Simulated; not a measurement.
Read the following structure.

```xyz
4
Lattice="3.2655 0.0000 0.0000 0.0000 34.6137 0.0000 0.0000 0.0000 4.5700" Properties=species:S:1:pos:R:3 pbc="T T T"
P     0.0000   16.2580    2.6824
P     0.0000   18.3558    1.8876
P     1.6328   18.3558    0.3974
P     1.6328   16.2580    4.1726
```

Question: Give a crystallographic description of this input.

Answer: The element is phosphorus. The cell holds four atoms. Each P atom is coordinated by three P in a trigonal pyramidal arrangement at 2.21 to 2.24 Å. The contacts within bonding distance build P layers parallel to (010).

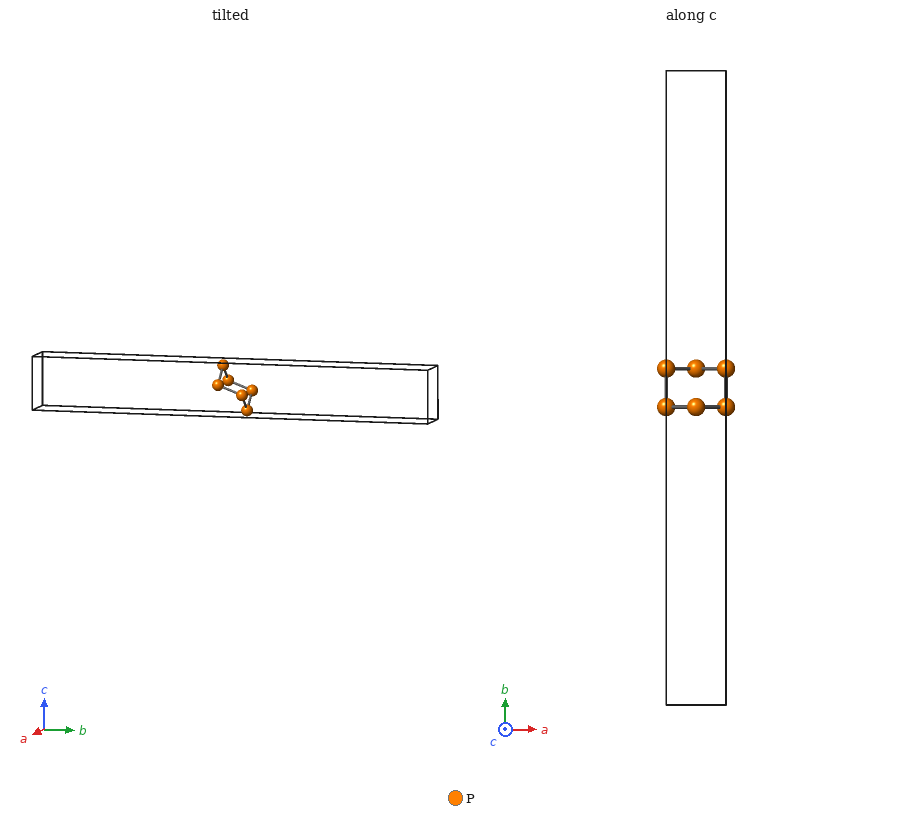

Structure drawing (ball-and-stick), viewed slightly off an axis and along the c axis. The simulation cell is drawn as a box.

The model was built from a structure listed in the Materials Project. Later steps of the study changed the cell or its atoms. An electronic-structure calculation with the program was run on it.

The run behind this (4 atoms in its input, 3 SCF iterations) needed 26 s of wall time on one thread of Arm Neoverse V1, with a peak memory of 0.56 GiB. The host was shared, so the time is rough. The program was a development build.
